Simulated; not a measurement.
## Single-point calculation of MoS2 (part 1 of 3)

MoS2 (R-3m, 3 atoms in the cell), computed with DFT PBE+U, scalar-relativistic, plane waves, PAW, Ueff = 4 eV on Mo atom 1 d, spin-polarised.

The structure derives from an entry of the Crystallography Open Database. It belongs to a series of runs on one base structure; here: random orbitals: random, high filling. Figures and captions count atoms from 1; the log counts them from 0 in places.

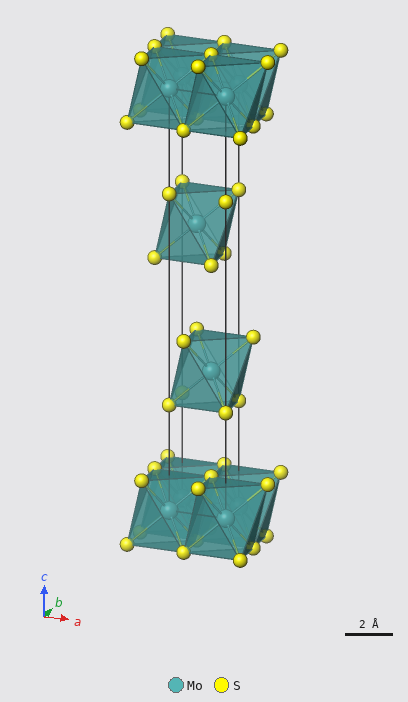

**Figure 1.** The structure as given in the input (polyhedral view of the cell 3 times as large as that of the calculation, set on its symmetry axes, seen slightly off an axis; polyhedra are completed across the faces of the cell).

Summary

```json
{"quantity": "outcome", "value": "converged"}
{"quantity": "space group (tolerance 0.01 Å)", "value": "R-3m (166)"}
{"quantity": "electrons treated", "value": "26"}
{"quantity": "free energy", "value": "−6756.9549 eV"}
{"quantity": "Fermi energy", "value": "11.134 eV"}
{"quantity": "gap on the k-point mesh", "value": "none (metallic)"}
{"quantity": "net moment of the cell", "value": "0.16 μB"}
{"quantity": "integrated absolute moment", "value": "0.31 μB"}
{"quantity": "pressure", "value": "8.66 GPa"}
{"quantity": "largest force (length of the vector)", "value": "1.004 eV/Å"}
{"quantity": "hardware", "value": "2 threads of Arm Neoverse N1, 54 GiB of memory available, shared host"}
{"quantity": "wall time", "value": "6 min (CPU time 12 min)"}
{"quantity": "peak memory", "value": "1.1 GiB"}
```

Remarks

Warnings of the run: the typed occupations were not kept; the occupation matrices lower the symmetry. The cell is under a pressure of 8.7 GPa at this level, so it is not at its volume of zero pressure.

The input
```yaml
crystal:
  lattice:
    - [1.58550029, 0.91538902, 6.11499825]
    - [-1.58550029, 0.91538902, 6.11499825]
    - [0.0, -1.83077804, 6.11499825]
  atoms:
    - { symbol: Mo, position: [0.0, 0.0, 0.0], spin: 2.0 }
    - { symbol: S, position: [0.75, 0.75, 0.75] }
    - { symbol: S, position: [0.25, 0.25, 0.25] }
basis:
  ecutwfc: 420
  ecutrho_ratio: 4
kpoints:
  mp_grid: { grid: [7, 7, 7] }
hamiltonian:
  xc: pbe
  hubbard:
    sites:
      - { site: 0, l: d, u_eff: 4.0, starting_ns: [{ spin: up, occupation_matrix: s0up }, { spin: down, occupation_matrix: s0down }] }
    occupation_matrices:
      s0up:
        matrix:
          - [0.65767, -0.34433, 0.21641, 0.18351, 0.00961]
          - [-0.34433, 0.30794, -0.13605, 0.12488, -0.19485]
          - [0.21641, -0.13605, 0.09705, 0.02014, 0.03895]
          - [0.18351, 0.12488, 0.02014, 0.56455, -0.41366]
          - [0.00961, -0.19485, 0.03895, -0.41366, 0.37278]
      s0down:
        matrix:
          - [0.02, 0.0, 0.0, 0.0, 0.0]
          - [0.0, 0.02, 0.0, 0.0, 0.0]
          - [0.0, 0.0, 0.02, 0.0, 0.0]
          - [0.0, 0.0, 0.0, 0.02, 0.0]
          - [0.0, 0.0, 0.0, 0.0, 0.02]
    ns_hold: until_converged
scf:
  occupations: { method: gaussian, width: 0.05 }
  lower_state_search: "off"
  max_iter: 150
output:
  forces: true
  stress: true
  eigenvalues: true
  populations: true
  hubbard: { sites: [{ site: 0, l: d }] }
  write_density: true
  write_potential: true
  elf: true
  volumetric_format: npy
magnetization:
  spin_polarized: true
```

Run as:
```bash
dft run input.yaml --threads 2 --pin off --max-ram 3072MiB --backend cpu --events-out ev --progress --plain --runs-dir out
```

What the program printed
```
Warning: crystal.symmetry: narrowed to the stabiliser of the occupation matrices — unitary ops 12 → 2; lowered by the specified shell (site 0, l: d); largest admitted image defect 2.2e-16, smallest excluded 5.0e-1 — at a splitting's scale: the group the occupation matrices' own texture admits
basis.fft_grid_basis auto: the FFT boxes are laid along the combinations [[1, -1, 0], [0, 1, 0], [0, -1, 1]] of the cell's own vectors, 3.171, 6.383 and 3.171 Å long. The dense box has 24×45×24 points. Along the cell's own vectors, as sized, it would have 45×45×45, 3.52 times as many. Of the 12 symmetry operations that the crystal satisfies within crystal.symmetry.tolerance (time reversal apart; of a slab, those that keep its plane) the dense box along the cell's own vectors carries 12, and the one as laid loses 8 of those. basis.fft_grid_basis: typed keeps the cell's own vectors: state it where this run's energies or levels are differenced outside the engine with another run's, or held beside a run that keeps those vectors. Those combinations have planes normal to reciprocal vector 3, as the cell's own vectors have. Each planar average written beside output.write_density, output.write_potential has a row for each plane of the box: 24. The volumetric files lie along those combinations, not along the cell's own vectors: a cube or XSF file states them, and fields.json those of NumPy files.
Mo: projections on atomic orbitals take those of the free atom [Ar 3d10] 4s2 4p6 4d5 5s1, of charge +0.00 (hamiltonian.pseudopotentials.projection_atoms); the dataset's partial waves leave at most 6.0e-6 of an orbital's norm unspanned inside its sphere
S: projections on atomic orbitals take those of the free atom [Ne] 3s2 3p4, of charge +0.00 (hamiltonian.pseudopotentials.projection_atoms); the dataset's partial waves leave at most 1.6e-7 of an orbital's norm unspanned inside its sphere
Engine: dft, aarch64-unknown-linux-gnu
Pseudopotentials: kind: paw
Pseudopotential: Mo, paw, valence charge 14, recommended cutoff 420 eV (normal), Mo.paw
Pseudopotential: S, paw, valence charge 6, recommended cutoff 420 eV (normal), S.paw
Functional definition: PBE
  parameter kappa = 0.804
  parameter beta = 0.06672455060314922
  exchange = pbe_x(kappa = kappa, mu = beta*pi^2/3)
  correlation = pbe_c(beta = beta)
Crystal: 3 atoms, lattice volume = 53.250 Å³
Basis set: ecut = 420 eV, 1023 PW (Γ), FFT grids on a1−a2, a2, −a2+a3, exchange–correlation on 48×90×48 points (8 copies of the dense FFT grid, shifted against one another)
Bands: 18, of which v1, the nominal top of the filled ones, is band 13 counted from 1 (12 counted from 0)
Symmetry: 2 space group operations
k-points: 172 of 343
Non-local potential: Mo, projectors of the file, l = 0: 3, l = 1: 2, l = 2: 2, l = 3: 1
Non-local potential: S, projectors of the file, l = 0: 2, l = 1: 2, l = 2: 2
PAW form: soft (Blöchl's): semilocal exchange-correlation on the pseudo side does not see the compensation charge
PAW one-centre angular grid: Mo, 590 points (default); XC on 64 Gauss nodes
PAW one-centre angular grid: S, 110 points (default); XC on 64 Gauss nodes
Initial density: superposition of atomic densities (chi_scale 0.1, normalization cell)
Starting moments: Σ|m| = 2 μB on 1 of 3 sites
Initial wavefunctions: pseudopotential atomic-orbital guess
Functional: x = pbe(κ = 0.804, μ = 0.2195149727645171), c = pbe(β = 0.06672455060314922)
```
